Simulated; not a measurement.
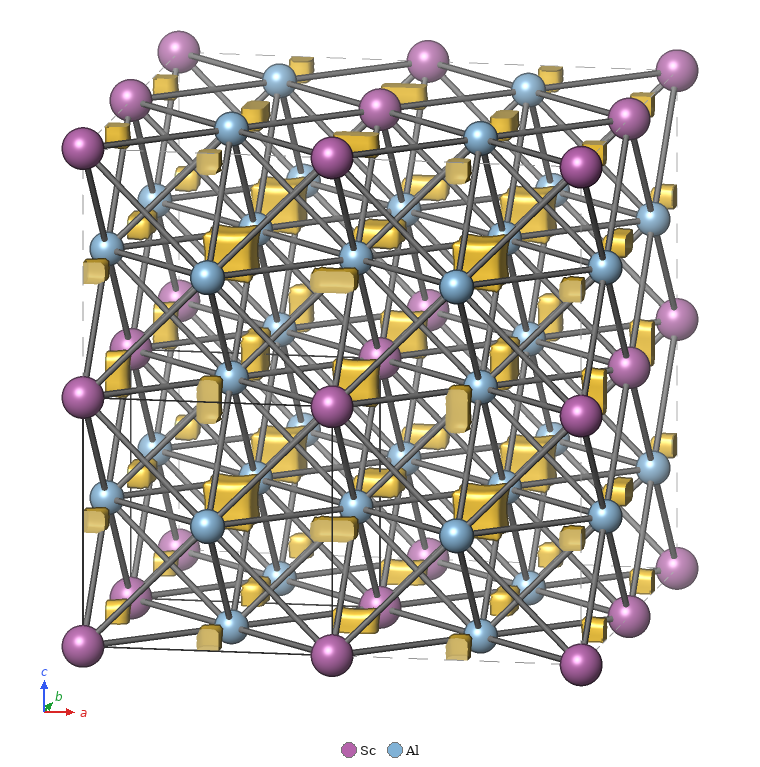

The yellow surface encloses the points that the centre of a probe sphere of radius 0.25 Å can occupy in ScAl$_{3}$ (Pm-3m), computed on a grid of about 0.11 Å (2×2×2 cells shown, view slightly off an axis; pale faces close the region where the box cuts it).

The atoms' radii are metallic radii: Sc 1.62 Å, Al 1.43 Å.

The cell is taken from the input geometry of an electronic-structure calculation (not necessarily at equilibrium).

```cif
data_structure
_symmetry_space_group_name_H-M 'P 1'
_symmetry_Int_Tables_number 1
_cell_length_a 4.0878
_cell_length_b 4.0878
_cell_length_c 4.0878
_cell_angle_alpha 90.000
_cell_angle_beta 90.000
_cell_angle_gamma 90.000
_cell_volume 68.31
loop_
_atom_site_label
_atom_site_type_symbol
_atom_site_fract_x
_atom_site_fract_y
_atom_site_fract_z
_atom_site_occupancy
Sc1 Sc 0.00000 0.00000 0.00000 1
Al1 Al 0.50000 0.00000 0.50000 1
Al2 Al 0.00000 0.50000 0.50000 1
Al3 Al 0.50000 0.50000 0.00000 1
```

**Describe the connectivity of the accessible space.**

They are isolated pockets that do not connect across cells.

**What share of the cell can the probe's centre reach?**

About 1.8 % of the volume (1.3 Å³ of 68.3 Å³).

**Give the largest included and the largest free sphere.**

The largest sphere that fits anywhere has a diameter of 1.23 Å; the largest that can travel through the crystal, about 0.4 Å.

**How does the connectivity change as the probe shrinks?**

Below a radius of about 0.18 Å the space forms a three-dimensional network. These are grid estimates, good to about 0.05 Å.

The calculation behind this (4 atoms in its input) took 21 s (wall time) on one thread (processor not recorded). Launch command: `dft run input.yaml --threads 1 --pin off --max-ram 3072MiB --backend cpu --events-out ev --progress --plain --runs-dir out`. The program was a development build.
